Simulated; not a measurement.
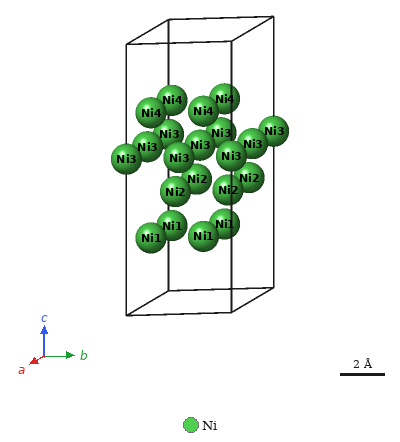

The structure as given in the input (spheres-only view of the 2 × 2 repeat of the cell, with the vacuum cut short, seen slightly off an axis; atoms are numbered from 1 in the order of the input). An atom can appear more than once, as a periodic image.

**Run report: Ni, geometry relaxation (part 1 of 2)**

The run: geometry relaxation of Ni (slab, 4 atoms in the cell). Method and program: DFT PBEsol, scalar-relativistic, plane waves, PAW, spin-polarised.

The structure derives from an entry of the Crystallography Open Database. The input holds or restrains some coordinates. It belongs to a series of runs on one base structure; here: clean slab, lower half held. Figures and captions count atoms from 1; the log counts them from 0 in places.

Log
```
Engine: dft, x86_64-unknown-linux-gnu
Pseudopotentials: kind: paw
Pseudopotential: Ni, paw, valence charge 18, recommended cutoff 420 eV (normal), Ni.paw
Functional definition: PBEsol
  exchange = pbesol_x
  correlation = pbesol_c
Crystal: 4 atoms, lattice volume = 119.437 Å³
Basis set: ecut = 420 eV, 2255 PW (Γ), exchange–correlation on 36×36×320 points (8 copies of the dense FFT grid, shifted against one another)
Bands: 45, of which v1, the nominal top of the filled ones, is band 36 counted from 1 (35 counted from 0)
Symmetry: 6 space group operations
k-points: 19 of 144 (time reversal used)
Non-local potential: Ni, projectors of the file, l = 0: 3, l = 1: 2, l = 2: 3, l = 3: 1
PAW form: soft (Blöchl's): semilocal exchange-correlation on the pseudo side does not see the compensation charge
PAW frozen core: Ni, regenerated for the run's functional, and the local potential with it (the file was generated under x = pbe(κ = 0.804, μ = 0.2195149727645171), c = pbe(β = 0.06672455060314922))
PAW one-centre angular grid: Ni, 590 points (default); XC on 64 Gauss nodes
Initial density: superposition of atomic densities (neutral atoms: chi_scale 0, normalization atom)
Starting moments: Σ|m| = 2.92 μB on 4 of 4 sites
Initial wavefunctions: pseudopotential atomic-orbital guess
Functional: x = pbesol(κ = 0.804, μ = 0.12345679012345678), c = pbesol(β = 0.046)
SCF iter   1: F=—  HF=-23215.103401 eV  |F-HF|=—  |Δ(HF+E_count)|=         —  Δρ=4.16e-2 (↑1.22e-2 ↓4.16e-2)  dr2=3.40e0  dr2_m=3.34e-1  M=3.147 μB ∫|m|=3.305 μB  β_m=1.00  ethr=3.10e-3  p=0.000 e·Å  D=1.52e-14 V/Å  ΔV_dip=-0.00 eV  dr2_dipole=9.06e-8  V_vac-E_F(+/−)=7.33/7.33 eV  ⟨swp⟩=11.0  Hψ=9041  notcnv=0  defer=17
Mixer restart at iter 1: flushing history
efield: sawtooth ramp at fractional position 0.9800 (placed from the atoms, in the widest stretch of the axis that holds none; the zero of the levels goes with the place), width 0.0400; the density the first Hamiltonian is built on has a dipole p = 0.000 e·Å; the dipole correction subtracts the counter field D = 1.52e-14 V/Å, which shifts the + side's vacuum level by -0.00 eV against the − side's; the planar-averaged density in the ramp window peaks in size at 1.3e-5 e/Å³
preconditioner: auto → LDOS  [metal: Δε(μ)=0.024 eV  Ē_g=7.512 eV  σ=0.100 eV  W_gap=0.13  n_scr=18 (ndim 8)  ℏωp=21.5 eV  f_vac=0.591  D(μ)=7.41/eV (n_scr^D=90)]
spin=Collinear: LDOS preconditioning applied to the charge; magnetization (m = ρ↑ − ρ↓) channel mixes plain (no charge-response kernel on spin).
SCF iter   2: F=—  HF=-23214.992755 eV  |F-HF|=—  |Δ(HF+E_count)|=   1.11e-1  Δρ=1.32e-2 (↑1.32e-2 ↓1.06e-2)  dr2=4.45e-1  dr2_m=5.04e-3  M=3.081 μB ∫|m|=3.366 μB  β_m=0.30  ethr=3.10e-3  p=0.000 e·Å  D=5.83e-6 V/Å  ΔV_dip=-0.00 eV  dr2_dipole=9.82e-10  V_vac-E_F(+/−)=6.54/6.54 eV  ⟨swp⟩=2.4  Hψ=2977  notcnv=0  defer=98
density mixer auto → msr1: a metal under ldos (density of states about μ 3.71 of a free-electron gas's, 18 screened modes)
SCF iter   3: F=—  HF=-23216.345621 eV  |F-HF|=—  |Δ(HF+E_count)|=    1.35e0  Δρ=5.83e-3 (↑5.83e-3 ↓5.39e-3)  dr2=1.05e-1  dr2_m=3.86e-3  M=3.054 μB ∫|m|=3.353 μB  β_m=0.47  ethr=6.18e-4  p=0.000 e·Å  D=2.40e-7 V/Å  ΔV_dip=-0.00 eV  dr2_dipole=8.57e-9  V_vac-E_F(+/−)=6.11/6.11 eV  ⟨swp⟩=2.8  Hψ=2911  notcnv=0  defer=98
SCF iter   4: F=—  HF=-23217.947748 eV  |F-HF|=—  |Δ(HF+E_count)|=         —  Δρ=8.36e-3 (↑2.78e-3 ↓8.36e-3)  dr2=8.26e-2  dr2_m=1.40e-2  M=2.854 μB ∫|m|=3.226 μB  β_m=0.47  ethr=1.46e-4  p=-0.000 e·Å  D=-4.25e-6 V/Å  ΔV_dip=0.00 eV  dr2_dipole=5.65e-9  V_vac-E_F(+/−)=5.58/5.58 eV  ⟨swp⟩=3.2  Hψ=3671  notcnv=0  defer=99
SCF iter   5: F=—  HF=-23218.230062 eV  |F-HF|=—  |Δ(HF+E_count)|=   2.82e-1  Δρ=6.60e-3 (↑2.31e-3 ↓6.60e-3)  dr2=4.76e-2  dr2_m=9.94e-3  M=2.765 μB ∫|m|=3.138 μB  β_m=0.63  ethr=1.15e-4  p=-0.000 e·Å  D=-1.24e-6 V/Å  ΔV_dip=0.00 eV  dr2_dipole=9.88e-10  V_vac-E_F(+/−)=5.49/5.49 eV  ⟨swp⟩=2.1  Hψ=2668  notcnv=0  defer=100
SCF iter   6: F=—  HF=-23218.382611 eV  |F-HF|=—  |Δ(HF+E_count)|=   1.53e-1  Δρ=2.28e-3 (↑1.29e-3 ↓2.28e-3)  dr2=6.98e-3  dr2_m=1.64e-3  M=2.668 μB ∫|m|=3.042 μB  β_m=0.80  ethr=6.61e-5  p=-0.000 e·Å  D=-2.15e-6 V/Å  ΔV_dip=0.00 eV  dr2_dipole=9.11e-10  V_vac-E_F(+/−)=5.37/5.37 eV  ⟨swp⟩=2.2  Hψ=2798  notcnv=0  defer=104
SCF iter   7: F=—  HF=-23218.391005 eV  |F-HF|=—  |Δ(HF+E_count)|=   8.39e-3  Δρ=2.05e-3 (↑6.57e-4 ↓2.05e-3)  dr2=4.43e-3  dr2_m=6.91e-4  M=2.632 μB ∫|m|=3.010 μB  β_m=0.79  ethr=9.69e-6  p=0.000 e·Å  D=2.14e-6 V/Å  ΔV_dip=-0.00 eV  dr2_dipole=1.35e-10  V_vac-E_F(+/−)=5.25/5.25 eV  ⟨swp⟩=3.4  Hψ=4056  notcnv=0  defer=106
SCF iter   8: F=—  HF=-23218.392617 eV  |F-HF|=—  |Δ(HF+E_count)|=   1.61e-3  Δρ=5.64e-4 (↑3.50e-4 ↓5.64e-4)  dr2=8.13e-4  dr2_m=2.94e-5  M=2.636 μB ∫|m|=3.017 μB  β_m=0.65  ethr=6.16e-6  p=-0.000 e·Å  D=-1.48e-6 V/Å  ΔV_dip=0.00 eV  dr2_dipole=1.60e-10  V_vac-E_F(+/−)=5.27/5.27 eV  ⟨swp⟩=2.1  Hψ=2731  notcnv=0  defer=106
SCF iter   9: F=—  HF=-23218.392606 eV  |F-HF|=—  |Δ(HF+E_count)|=   1.13e-5  Δρ=1.99e-4 (↑5.29e-5 ↓1.99e-4)  dr2=7.80e-5  dr2_m=8.29e-6  M=2.640 μB ∫|m|=3.021 μB  β_m=0.64  ethr=1.13e-6  p=0.000 e·Å  D=3.84e-8 V/Å  ΔV_dip=-0.00 eV  dr2_dipole=1.00e-11  V_vac-E_F(+/−)=5.26/5.26 eV  ⟨swp⟩=2.0  Hψ=2324  notcnv=0  defer=106
SCF iter  10: F=—  HF=-23218.392610 eV  |F-HF|=—  |Δ(HF+E_count)|=   4.01e-6  Δρ=3.90e-5 (↑3.62e-5 ↓3.90e-5)  dr2=3.57e-6  dr2_m=9.26e-7  M=2.641 μB ∫|m|=3.023 μB  β_m=0.82  ethr=1.08e-7  p=-0.000 e·Å  D=-5.09e-7 V/Å  ΔV_dip=0.00 eV  dr2_dipole=4.05e-12  V_vac-E_F(+/−)=5.25/5.25 eV  ⟨swp⟩=2.1  Hψ=2752  notcnv=0  defer=106
SCF iter  11: F=-23218.392618 eV  HF=-23218.392620 eV  |F-HF|=1.99e-6  |Δ(HF+E_count)|=   9.73e-6  Δρ=3.17e-5 (↑1.73e-5 ↓3.17e-5)  dr2=2.38e-6  dr2_m=3.19e-7  M=2.641 μB ∫|m|=3.024 μB  ethr=4.95e-9  p=0.000 e·Å  D=7.30e-7 V/Å  ΔV_dip=-0.00 eV  dr2_dipole=1.76e-8  V_vac-E_F(+/−)=5.25/5.25 eV  ⟨swp⟩=18.2  Hψ=17512  notcnv=0
SCF 1 converged in 11 iterations: F = -23218.392618 eV  dr2 = 2.38e-6
  greatest PAW one-centre occupation: 1.001 electrons in one spin orbital (limit 2), on the Ni atom at site 3 (counted from 0), in its partial waves of l = 1
relax step   1: F+E_penalty+E_count = -23218.39261786 eV  Δ(F+E_penalty+E_count) = +0.000e0 eV  max|allowed force component| = 1.652e-1 eV/Å  Δτ_max = 0.0000 Å  (11 SCF iters, dr2 threshold 2.25e-5 eV, accepted)
Initial density: handed on by an earlier stage of this run
Starting moments: Σ|m| = 2.92 μB on 4 of 4 sites; this step starts from the density that it was given
Initial wavefunctions: those handed on with the density
iter 1 solved again at ethr=5.13e-6 eV; its pass at ethr=3.10e-3 eV (dr2=3.69e-3 eV) is discarded
SCF iter   1: F=—  HF=-23218.394508 eV  |F-HF|=—  |Δ(HF+E_count)|=         —  Δρ=9.47e-4 (↑4.76e-4 ↓9.47e-4)  dr2=2.89e-3  dr2_m=2.07e-4  M=2.643 μB ∫|m|=3.025 μB  β_m=1.00  ethr=5.13e-6  p=-0.000 e·Å  D=-6.32e-7 V/Å  ΔV_dip=0.00 eV  dr2_dipole=8.23e-4  V_vac-E_F(+/−)=5.24/5.24 eV  ⟨swp⟩=2.1  Hψ=5167  notcnv=0  defer=111
efield: sawtooth ramp at fractional position 0.9800 (handed on by an earlier solve), width 0.0400; the density the first Hamiltonian is built on has a dipole p = -0.000 e·Å; the dipole correction subtracts the counter field D = -6.32e-7 V/Å, which shifts the + side's vacuum level by +0.00 eV against the − side's; the planar-averaged density in the ramp window peaks in size at 5.0e-6 e/Å³
preconditioner: auto → LDOS  [metal: Δε(μ)=0.005 eV  Ē_g=7.467 eV  σ=0.100 eV  W_gap=0.03  n_scr=10 (ndim 8)  ℏωp=21.5 eV  f_vac=0.605  D(μ)=8.02/eV (n_scr^D=102)]
spin=Collinear: LDOS preconditioning applied to the charge; magnetization (m = ρ↑ − ρ↓) channel mixes plain (no charge-response kernel on spin).
SCF iter   2: F=—  HF=-23218.394261 eV  |F-HF|=—  |Δ(HF+E_count)|=   2.48e-4  Δρ=3.73e-4 (↑3.73e-4 ↓3.54e-4)  dr2=7.08e-4  dr2_m=2.32e-6  M=2.643 μB ∫|m|=3.025 μB  β_m=0.33  ethr=4.01e-6  p=0.000 e·Å  D=4.72e-4 V/Å  ΔV_dip=-0.01 eV  dr2_dipole=2.71e-4  V_vac-E_F(+/−)=5.23/5.24 eV  ⟨swp⟩=1.6  Hψ=1863  notcnv=0  defer=111
density mixer auto → msr1: a metal under ldos (density of states about μ 3.52 of a free-electron gas's, 18 screened modes)
SCF iter   3: F=—  HF=-23218.394255 eV  |F-HF|=—  |Δ(HF+E_count)|=   5.55e-6  Δρ=3.18e-4 (↑3.18e-4 ↓1.75e-4)  dr2=1.30e-4  dr2_m=2.82e-5  M=2.643 μB ∫|m|=3.025 μB  β_m=0.43  ethr=9.83e-7  p=0.000 e·Å  D=6.59e-4 V/Å  ΔV_dip=-0.02 eV  dr2_dipole=2.93e-5  V_vac-E_F(+/−)=5.23/5.25 eV  ⟨swp⟩=1.8  Hψ=2105  notcnv=0  defer=111
SCF iter   4: F=—  HF=-23218.394286 eV  |F-HF|=—  |Δ(HF+E_count)|=   3.08e-5  Δρ=1.42e-4 (↑1.42e-4 ↓1.38e-4)  dr2=1.79e-5  dr2_m=1.34e-5  M=2.643 μB ∫|m|=3.024 μB  β_m=0.47  ethr=1.81e-7  p=0.000 e·Å  D=5.15e-4 V/Å  ΔV_dip=-0.01 eV  dr2_dipole=2.83e-7  V_vac-E_F(+/−)=5.24/5.25 eV  ⟨swp⟩=1.8  Hψ=2138  notcnv=0  defer=111
SCF iter   5: F=—  HF=-23218.394300 eV  |F-HF|=—  |Δ(HF+E_count)|=   1.34e-5  Δρ=5.18e-5 (↑4.33e-5 ↓5.18e-5)  dr2=2.91e-6  dr2_m=1.89e-6  M=2.642 μB ∫|m|=3.024 μB  β_m=0.61  ethr=2.49e-8  p=0.000 e·Å  D=3.64e-4 V/Å  ΔV_dip=-0.01 eV  dr2_dipole=8.66e-8  V_vac-E_F(+/−)=5.24/5.25 eV  ⟨swp⟩=2.2  Hψ=2941  notcnv=0  defer=111
SCF iter   6: F=—  HF=-23218.394303 eV  |F-HF|=—  |Δ(HF+E_count)|=   3.77e-6  Δρ=2.76e-5 (↑2.42e-5 ↓2.76e-5)  dr2=1.04e-6  dr2_m=5.49e-7  M=2.641 μB ∫|m|=3.023 μB  β_m=0.77  ethr=4.04e-9  p=0.000 e·Å  D=2.50e-4 V/Å  ΔV_dip=-0.01 eV  dr2_dipole=3.33e-8  V_vac-E_F(+/−)=5.24/5.25 eV  ⟨swp⟩=2.1  Hψ=2509  notcnv=0  defer=111
SCF iter   7: F=—  HF=-23218.394305 eV  |F-HF|=—  |Δ(HF+E_count)|=   1.97e-6  Δρ=3.02e-5 (↑3.01e-5 ↓3.02e-5)  dr2=2.77e-6  dr2_m=9.34e-8  M=2.641 μB ∫|m|=3.023 μB  β_m=0.58  ethr=1.44e-9  p=0.000 e·Å  D=1.84e-4 V/Å  ΔV_dip=-0.00 eV  dr2_dipole=1.23e-7  V_vac-E_F(+/−)=5.25/5.25 eV  ⟨swp⟩=2.9  Hψ=3237  notcnv=0  defer=111
SCF iter   8: F=—  HF=-23218.394304 eV  |F-HF|=—  |Δ(HF+E_count)|=   8.26e-7  Δρ=9.70e-6 (↑5.24e-6 ↓9.70e-6)  dr2=8.23e-8  dr2_m=4.58e-8  M=2.641 μB ∫|m|=3.023 μB  β_m=0.66  ethr=1.44e-9  p=0.000 e·Å  D=1.79e-4 V/Å  ΔV_dip=-0.00 eV  dr2_dipole=1.97e-8  V_vac-E_F(+/−)=5.25/5.25 eV  ⟨swp⟩=2.8  Hψ=3407  notcnv=0  defer=111
SCF iter   9: F=—  HF=-23218.394305 eV  |F-HF|=—  |Δ(HF+E_count)|=   4.74e-8  Δρ=2.54e-5 (↑5.92e-6 ↓2.54e-5)  dr2=2.77e-6  dr2_m=1.12e-7  M=2.641 μB ∫|m|=3.022 μB  β_m=0.60  ethr=1.14e-10  p=0.000 e·Å  D=1.69e-4 V/Å  ΔV_dip=-0.00 eV  dr2_dipole=6.34e-7  V_vac-E_F(+/−)=5.25/5.25 eV  ⟨swp⟩=2.7  Hψ=2981  notcnv=0  defer=111
SCF iter  10: F=-23218.394304 eV  HF=-23218.394305 eV  |F-HF|=5.06e-7  |Δ(HF+E_count)|=   1.20e-8  Δρ=1.11e-5 (↑2.20e-6 ↓1.11e-5)  dr2=4.46e-7  dr2_m=2.25e-8  M=2.641 μB ∫|m|=3.022 μB  ethr=1.14e-10  p=0.000 e·Å  D=1.73e-4 V/Å  ΔV_dip=-0.00 eV  dr2_dipole=7.97e-8  V_vac-E_F(+/−)=5.25/5.25 eV  ⟨swp⟩=15.1  Hψ=13775  notcnv=0
SCF 2 converged in 10 iterations: F = -23218.394304 eV  dr2 = 4.46e-7
relax step   2: F+E_penalty+E_count = -23218.39430400 eV  Δ(F+E_penalty+E_count) = -1.686e-3 eV  max|allowed force component| = 9.957e-2 eV/Å  Δτ_max = 0.0153 Å  (10 SCF iters, dr2 threshold 1.70e-6 eV, accepted)
SCF iter   1: F=—  HF=-23218.395791 eV  |F-HF|=—  |Δ(HF+E_count)|=         —  Δρ=1.42e-3 (↑6.89e-4 ↓1.42e-3)  dr2=7.20e-3  dr2_m=5.00e-4  M=2.645 μB ∫|m|=3.026 μB  β_m=1.00  ethr=8.30e-5  p=0.000 e·Å  D=1.71e-4 V/Å  ΔV_dip=-0.00 eV  dr2_dipole=2.30e-3  V_vac-E_F(+/−)=5.23/5.24 eV  ⟨swp⟩=3.8  Hψ=3694  notcnv=0  defer=111
efield: sawtooth ramp at fractional position 0.9800 (handed on by an earlier solve), width 0.0400; the density the first Hamiltonian is built on has a dipole p = 0.000 e·Å; the dipole correction subtracts the counter field D = 1.71e-4 V/Å, which shifts the + side's vacuum level by -0.00 eV against the − side's; the planar-averaged density in the ramp window peaks in size at 5.7e-6 e/Å³
preconditioner: auto → LDOS  [metal: Δε(μ)=0.005 eV  Ē_g=7.469 eV  σ=0.100 eV  W_gap=0.03  n_scr=10 (ndim 8)  ℏωp=21.5 eV  f_vac=0.605  D(μ)=7.96/eV (n_scr^D=102)]
spin=Collinear: LDOS preconditioning applied to the charge; magnetization (m = ρ↑ − ρ↓) channel mixes plain (no charge-response kernel on spin).
SCF iter   2: F=—  HF=-23218.395118 eV  |F-HF|=—  |Δ(HF+E_count)|=   6.73e-4  Δρ=5.61e-4 (↑5.61e-4 ↓5.00e-4)  dr2=1.25e-3  dr2_m=1.41e-5  M=2.644 μB ∫|m|=3.025 μB  β_m=0.32  ethr=1.00e-5  p=0.001 e·Å  D=9.90e-4 V/Å  ΔV_dip=-0.02 eV  dr2_dipole=4.45e-4  V_vac-E_F(+/−)=5.22/5.24 eV  ⟨swp⟩=2.0  Hψ=2404  notcnv=0  defer=111
density mixer auto → msr1: a metal under ldos (density of states about μ 3.52 of a free-electron gas's, 18 screened modes)
SCF iter   3: F=—  HF=-23218.395100 eV  |F-HF|=—  |Δ(HF+E_count)|=   1.74e-5  Δρ=4.72e-4 (↑4.72e-4 ↓2.73e-4)  dr2=3.33e-4  dr2_m=6.14e-5  M=2.644 μB ∫|m|=3.025 μB  β_m=0.41  ethr=1.73e-6  p=0.001 e·Å  D=1.16e-3 V/Å  ΔV_dip=-0.03 eV  dr2_dipole=8.17e-5  V_vac-E_F(+/−)=5.22/5.24 eV  ⟨swp⟩=1.9  Hψ=2150  notcnv=0  defer=111
SCF iter   4: F=—  HF=-23218.395173 eV  |F-HF|=—  |Δ(HF+E_count)|=   7.29e-5  Δρ=2.41e-4 (↑2.41e-4 ↓2.40e-4)  dr2=5.12e-5  dr2_m=4.40e-5  M=2.643 μB ∫|m|=3.024 μB  β_m=0.46  ethr=4.62e-7  p=0.001 e·Å  D=1.00e-3 V/Å  ΔV_dip=-0.02 eV  dr2_dipole=1.07e-6  V_vac-E_F(+/−)=5.22/5.24 eV  ⟨swp⟩=1.7  Hψ=1996  notcnv=0  defer=111
SCF iter   5: F=—  HF=-23218.395205 eV  |F-HF|=—  |Δ(HF+E_count)|=   3.15e-5  Δρ=9.70e-5 (↑5.74e-5 ↓9.70e-5)  dr2=1.04e-5  dr2_m=5.21e-6  M=2.642 μB ∫|m|=3.023 μB  β_m=0.53  ethr=7.12e-8  p=0.001 e·Å  D=7.62e-4 V/Å  ΔV_dip=-0.02 eV  dr2_dipole=7.38e-7  V_vac-E_F(+/−)=5.23/5.25 eV  ⟨swp⟩=2.1  Hψ=2845  notcnv=0  defer=111
SCF iter   6: F=—  HF=-23218.395212 eV  |F-HF|=—  |Δ(HF+E_count)|=   7.19e-6  Δρ=5.18e-5 (↑5.18e-5 ↓4.72e-5)  dr2=4.10e-6  dr2_m=1.72e-6  M=2.641 μB ∫|m|=3.022 μB  β_m=0.61  ethr=1.45e-8  p=0.000 e·Å  D=6.02e-4 V/Å  ΔV_dip=-0.01 eV  dr2_dipole=2.15e-7  V_vac-E_F(+/−)=5.23/5.25 eV  ⟨swp⟩=2.4  Hψ=2966  notcnv=0  defer=111
SCF iter   7: F=—  HF=-23218.395216 eV  |F-HF|=—  |Δ(HF+E_count)|=   3.89e-6  Δρ=4.11e-5 (↑4.11e-5 ↓3.27e-5)  dr2=4.32e-6  dr2_m=4.08e-7  M=2.640 μB ∫|m|=3.021 μB  β_m=0.52  ethr=5.70e-9  p=0.000 e·Å  D=4.62e-4 V/Å  ΔV_dip=-0.01 eV  dr2_dipole=6.95e-7  V_vac-E_F(+/−)=5.24/5.25 eV  ⟨swp⟩=2.7  Hψ=3323  notcnv=0  defer=111
SCF iter   8: F=—  HF=-23218.395216 eV  |F-HF|=—  |Δ(HF+E_count)|=   4.26e-7  Δρ=1.57e-5 (↑1.18e-5 ↓1.57e-5)  dr2=9.40e-8  dr2_m=1.45e-7  M=2.640 μB ∫|m|=3.021 μB  β_m=0.64  ethr=5.70e-9  p=0.000 e·Å  D=4.32e-4 V/Å  ΔV_dip=-0.01 eV  dr2_dipole=2.17e-9  V_vac-E_F(+/−)=5.24/5.25 eV  ⟨swp⟩=2.1  Hψ=2483  notcnv=0  defer=111
SCF iter   9: F=—  HF=-23218.395216 eV  |F-HF|=—  |Δ(HF+E_count)|=   1.18e-7  Δρ=8.32e-6 (↑3.05e-6 ↓8.32e-6)  dr2=7.29e-8  dr2_m=2.05e-8  M=2.640 μB ∫|m|=3.021 μB  β_m=0.70  ethr=1.31e-10  p=0.000 e·Å  D=4.27e-4 V/Å  ΔV_dip=-0.01 eV  dr2_dipole=2.34e-9  V_vac-E_F(+/−)=5.24/5.25 eV  ⟨swp⟩=3.1  Hψ=3384  notcnv=0  defer=111
SCF iter  10: F=—  HF=-23218.395216 eV  |F-HF|=—  |Δ(HF+E_count)|=   2.43e-8  Δρ=2.96e-6 (↑2.96e-6 ↓1.50e-6)  dr2=2.40e-8  dr2_m=1.60e-9  M=2.640 μB ∫|m|=3.021 μB  β_m=0.60  ethr=1.01e-10  p=0.000 e·Å  D=4.33e-4 V/Å  ΔV_dip=-0.01 eV  dr2_dipole=6.81e-11  V_vac-E_F(+/−)=5.24/5.25 eV  ⟨swp⟩=2.1  Hψ=2527  notcnv=0  defer=111
SCF iter  11: F=—  HF=-23218.395216 eV  |F-HF|=—  |Δ(HF+E_count)|=  6.95e-10  Δρ=8.44e-6 (↑1.15e-6 ↓8.44e-6)  dr2=3.47e-7  dr2_m=1.56e-8  M=2.640 μB ∫|m|=3.021 μB  β_m=0.60  ethr=3.33e-11  p=0.000 e·Å  D=4.35e-4 V/Å  ΔV_dip=-0.01 eV  dr2_dipole=9.93e-8  V_vac-E_F(+/−)=5.24/5.25 eV  ⟨swp⟩=2.2  Hψ=2674  notcnv=0  defer=111
SCF iter  12: F=-23218.395216 eV  HF=-23218.395216 eV  |F-HF|=1.51e-8  |Δ(HF+E_count)|=   2.69e-9  Δρ=3.07e-6 (↑3.90e-7 ↓3.07e-6)  dr2=1.82e-8  dr2_m=2.68e-9  M=2.640 μB ∫|m|=3.021 μB  ethr=3.33e-11  p=0.000 e·Å  D=4.36e-4 V/Å  ΔV_dip=-0.01 eV  dr2_dipole=1.49e-9  V_vac-E_F(+/−)=5.24/5.25 eV  ⟨swp⟩=15.0  Hψ=13405  notcnv=0
SCF 3 converged in 12 iterations: F = -23218.395216 eV  dr2 = 1.82e-8
relax step   3: F+E_penalty+E_count = -23218.39521563 eV  Δ(F+E_penalty+E_count) = -9.116e-4 eV  max|allowed force component| = 2.362e-3 eV/Å  Δτ_max = 0.0221 Å  (12 SCF iters, accepted)
```

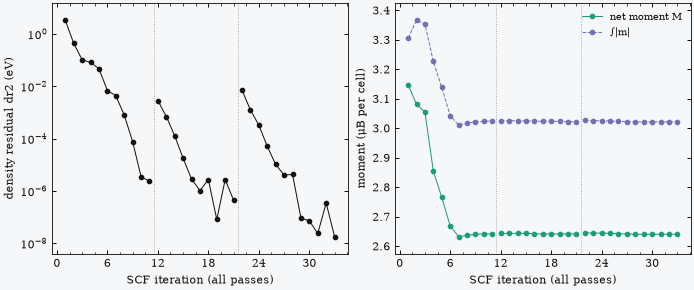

Convergence of the self-consistent field: density residual dr2 and magnetic moment against the SCF iteration. The dotted lines part the SCF passes of the relaxation: geometry steps, rejected trials and re-solves on a re-selected basis. The passes take 11, 10 and 12 iterations. The net moment goes from 3.1 to 2.6 μB per cell.

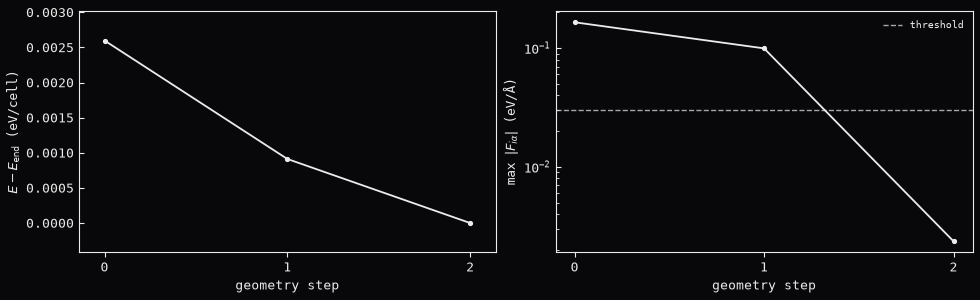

Progress of the restrained relaxation, step by step (the first geometry is step 0 here and step 1 in the log).

Run time: a run of the PBEsol relaxation behind this (4 atoms in its input) needed 22 s of wall time on 2 threads of Intel Xeon 6975P-C (Granite Rapids), with a peak memory of 0.53 GiB. Command: `dft run input.yaml --threads 2 --pin off --max-ram 5120MiB --backend cpu --events-out ev --progress --plain --runs-dir out`. The host was shared with other jobs. The program was a development build.
